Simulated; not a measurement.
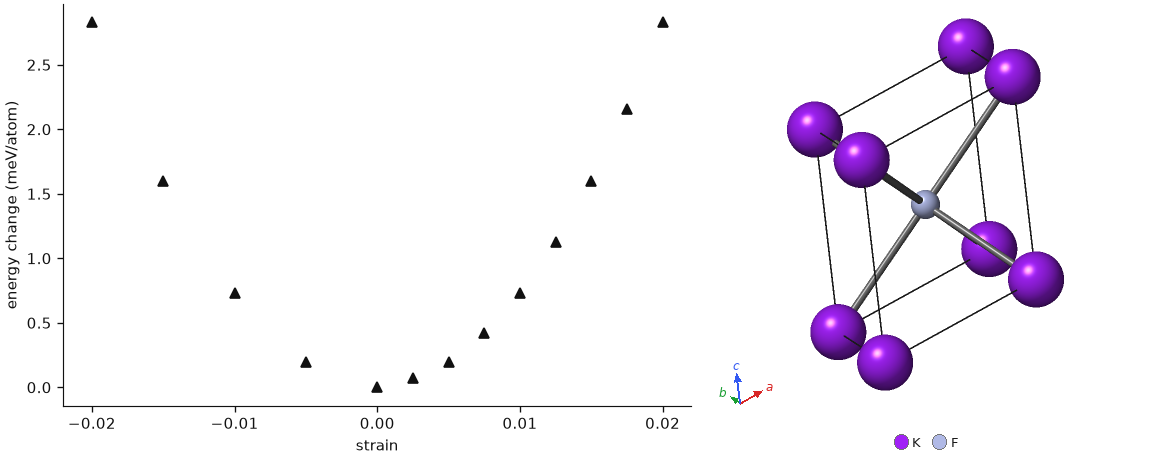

The figure shows the energy change against strain for KF, space group Fm-3m (No. 225). The cell is drawn beside the plot.

Starting cell:
```xyz
2
Lattice="0.0000 2.6735 2.6735 2.6735 0.0000 2.6735 2.6735 2.6735 0.0000" Properties=species:S:1:pos:R:3 pbc="T T T"
K     0.0000    0.0000    0.0000
F     2.6735    2.6735    2.6735
```

How it was computed, with an electronic-structure code: homogeneous strain of a crystal along one Voigt pattern with engineering shear, fractional coordinates fixed, by plane-wave density functional theory with PAW datasets, free energies less that of the undisturbed cell, pressure positive in compression; scalar-relativistic. Level: PBE, no spin polarisation.

- wave cutoff: 420 eV
- k mesh: 8×8×8
- occupations: Gaussian
- smearing width: 0.05 eV
- k shift: (0, 0, 0) (mesh steps)
- start: as given
- strain pattern: (1, -1, 0, 0, 0, 0) (xx yy zz yz xz xy with engineering shear)

The points at strain −0.015, −0.005, 0.01 and 0.02 follow from computed ones by symmetry.

From this curve and the settings, what does the calculation give for the tensile stress summed over the strain pattern, pressure and gap on the k mesh at the same points?

The tensile stress summed over the strain pattern rises from −2.289 GPa at strain −0.0200 to 2.289 GPa at 0.0200, and changes sign near 0.0000. The pressure goes from 1.433 GPa at strain −0.0200 to 1.433 GPa at 0.0200, not monotonically, with a low of 1.316 GPa at 0.0000. The gap on the k mesh stays open and runs from 6.137 eV at strain −0.0200 to 6.137 eV at 0.0200, with its largest value, 6.172 eV, at 0.0000.

```json
{"strain": "-0.0200", "tensile stress summed over the strain pattern (GPa)": "-2.289", "pressure (GPa)": "1.433", "gap on the k mesh (eV)": "6.137"}
{"strain": "-0.0150", "tensile stress summed over the strain pattern (GPa)": "-1.710", "pressure (GPa)": "1.382", "gap on the k mesh (eV)": "6.147"}
{"strain": "-0.0100", "tensile stress summed over the strain pattern (GPa)": "-1.136", "pressure (GPa)": "1.344", "gap on the k mesh (eV)": "6.156"}
{"strain": "-0.0050", "tensile stress summed over the strain pattern (GPa)": "-0.567", "pressure (GPa)": "1.323", "gap on the k mesh (eV)": "6.164"}
{"strain": "0.0000", "tensile stress summed over the strain pattern (GPa)": "0.000", "pressure (GPa)": "1.316", "gap on the k mesh (eV)": "6.172"}
{"strain": "0.0025", "tensile stress summed over the strain pattern (GPa)": "0.283", "pressure (GPa)": "1.318", "gap on the k mesh (eV)": "6.168"}
{"strain": "0.0050", "tensile stress summed over the strain pattern (GPa)": "0.567", "pressure (GPa)": "1.323", "gap on the k mesh (eV)": "6.164"}
{"strain": "0.0075", "tensile stress summed over the strain pattern (GPa)": "0.851", "pressure (GPa)": "1.333", "gap on the k mesh (eV)": "6.160"}
{"strain": "0.0100", "tensile stress summed over the strain pattern (GPa)": "1.136", "pressure (GPa)": "1.344", "gap on the k mesh (eV)": "6.156"}
{"strain": "0.0125", "tensile stress summed over the strain pattern (GPa)": "1.422", "pressure (GPa)": "1.362", "gap on the k mesh (eV)": "6.151"}
{"strain": "0.0150", "tensile stress summed over the strain pattern (GPa)": "1.710", "pressure (GPa)": "1.382", "gap on the k mesh (eV)": "6.147"}
{"strain": "0.0175", "tensile stress summed over the strain pattern (GPa)": "1.999", "pressure (GPa)": "1.407", "gap on the k mesh (eV)": "6.142"}
{"strain": "0.0200", "tensile stress summed over the strain pattern (GPa)": "2.289", "pressure (GPa)": "1.433", "gap on the k mesh (eV)": "6.137"}
```

Keep in mind: reference crystal is not relaxed.

Cost: 9 of the runs behind this (PBE single point; inputs of 2 atoms) took 1.4 to 2.9 s of wall time each (median 2.2 s), on one thread of Arm Neoverse V1 or Arm Neoverse V2. Launch command: `dft run input.yaml --threads 1 --pin off --max-ram 2560MiB --backend cpu --events-out ev --progress --plain --runs-dir out`. The hosts were shared with other jobs. The program was a development build.
